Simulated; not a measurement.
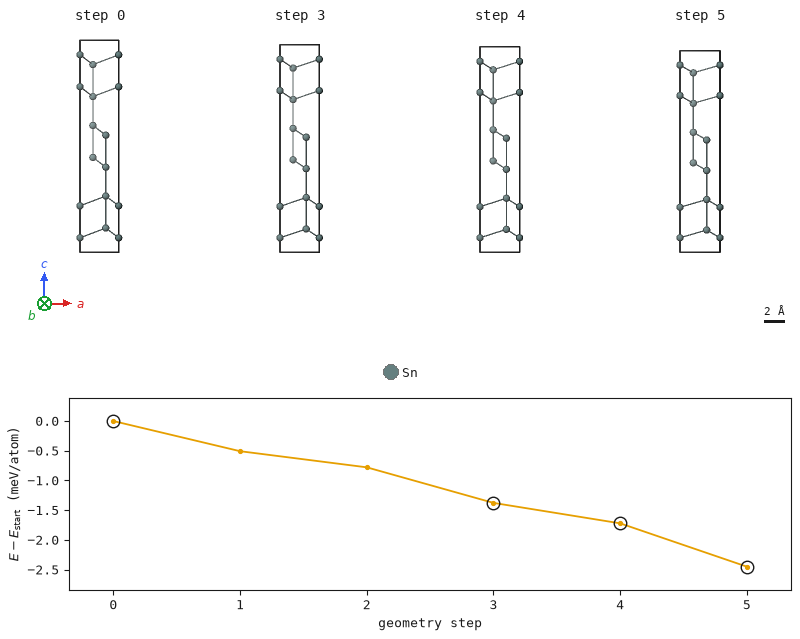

Frames of a relaxation of a crystal of Sn (a generated structure, set up in R-3m), marked on the history of the run. A ball-and-stick model of the conventional cell (3 times the calculation's cell), seen along the b axis. Lengths and directions refer to the drawn axes.

Case: C → Sn on all its sites, cell and atoms relaxed.

Level of theory: DFT r2SCAN, scalar-relativistic, plane waves, PAW. Set-up: plane-wave cutoff 500 eV; k-point mesh 12 × 12 × 12; occupations gaussian; smearing width 0.1 eV; no spin polarisation; cell and atoms relaxed; force threshold 0.01 eV/Å; at most 60 steps.

Q: What happens along the run?

A: The run was cut off at its time limit before it had confirmed the relaxation, so the last structure need not be the relaxed one. After 5 geometry steps the energy has fallen by 2.4 meV per atom. Largest force component: 0.025 eV/Å at the start, 0.021 eV/Å at the end. Pressure: 0.26 GPa at the start and −0.07 GPa at the end. The largest moves relative to the cell, 0.087 Å, are those of Sn atoms. The volume changes by +1.7 %, with a = b 4.664 → 4.822 Å (+3.4 %), c 22.109 → 21.041 Å (−4.8 %). Near-neighbour distances that change, for instance: Sn–Sn 3.338 → 3.184 Å, Sn–Sn 2.880 → 2.898 Å, Sn–Sn 3.010 → 3.025 Å. Among the angles between lasting bonds that change: Sn–Sn–Sn 110.8° → 106.1°, Sn–Sn–Sn 69.2° → 73.9°, Sn–Sn–Sn 108.1° → 112.6°. The space group stays R-3m (No. 166). From step 0 to 3: Sn atoms move most (0.04 Å), volume +1.0 %, energy −1.4 meV per atom. From step 3 to 4: Sn atoms move most (0.02 Å), volume +0.4 %, energy −0.3 meV per atom. From step 4 to 5: Sn atoms move most (0.03 Å), volume +0.3 %, energy −0.7 meV per atom.

Cost: the r2SCAN cell relaxation behind this (4 atoms in its input) was stopped at its time limit after 10 min of wall time on one thread of AMD EPYC 7R43 (Zen 3), with a peak memory of 1.3 GiB. Launch command: `dft run input.yaml --threads 1 --pin off --max-ram 2560MiB --backend cpu --events-out ev --progress --plain --runs-dir out`. The host was shared, so the time is rough. The program was a development build.
